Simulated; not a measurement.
System: ZrPbO₃, space group Pm-3m (No. 221).

Input file:
```
crystal:
  lattice:
    - [4.0823641403, 0.0, 0.0]
    - [0.0, 4.0823641403, 0.0]
    - [0.0, 0.0, 4.0823641403]
  atoms:
    - { symbol: Zr, position: [0.0, 0.0, 0.0] }
    - { symbol: Pb, position: [0.5, 0.5, 0.5] }
    - { symbol: O, position: [0.5, 0.0, 0.0] }
    - { symbol: O, position: [0.0, 0.0, 0.5] }
    - { symbol: O, position: [0.0, 0.5, 0.0] }
basis:
  ecutwfc: 420
kpoints:
  mp_grid: { grid: [8, 8, 8] }
hamiltonian:
  xc: pbesol
scf:
  occupations: { method: fixed }
output:
  eigenvalues: true
phonons:
  method: dfpt
  dielectric: true
  rigid_motions: translations
  eigenvectors: true
```

Run as:
```bash
dft run input.yaml --threads 1 --pin off --max-ram 3072MiB --backend cpu --events-out ev --progress --plain --runs-dir out
```

Computed with an electronic-structure code: infrared-active and silent optical phonons at the zone centre of an insulator with atoms at rest in the given cell, intensity summed over the level, zero macroscopic field, imaginary frequencies are negative; PAW. Level: PBEsol, no spin polarisation.

wave cutoff 420 eV; k mesh 8×8×8; occupations fixed; pressure 8 GPa.

Describe the result: the infrared spectrum of the zone-centre phonons.

Six modes are imaginary, the softest at 142.6i cm⁻¹, so the structure is dynamically unstable. The strongest infrared line is at 612.6 cm⁻¹, followed by 142.4 (26 % of it).

```
frequency (cm⁻¹)  degeneracy  infrared ((D/Å)²/amu)
          -142.6           3                   82.9
           -37.7           3                      0
           142.4           3                   21.6
           612.6           3                   84.1
```

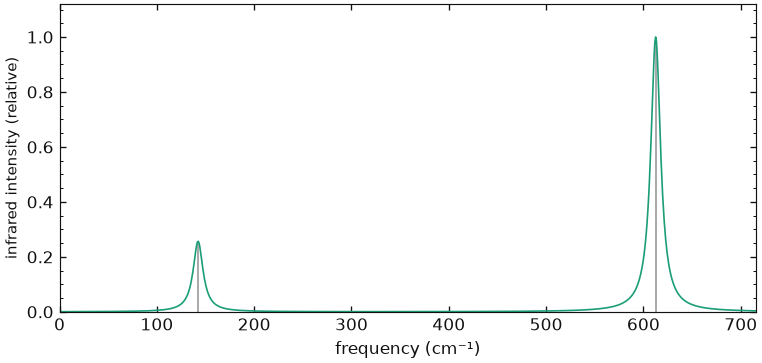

Lines are broadened by Lorentzians of 12 cm⁻¹ full width; the spectrum is scaled to its strongest line. These are zero-field (TO) frequencies; inactive modes don't show. Modes with imaginary frequency are left out of the spectrum.

Note: response not fully shown to be converged on the k mesh.

Timing: the PBEsol phonon run behind this took 8.7 min of wall time on one thread of AMD EPYC 7571, with a peak memory of 1.6 GiB. The host was shared, so the time is rough. The program was a development build.
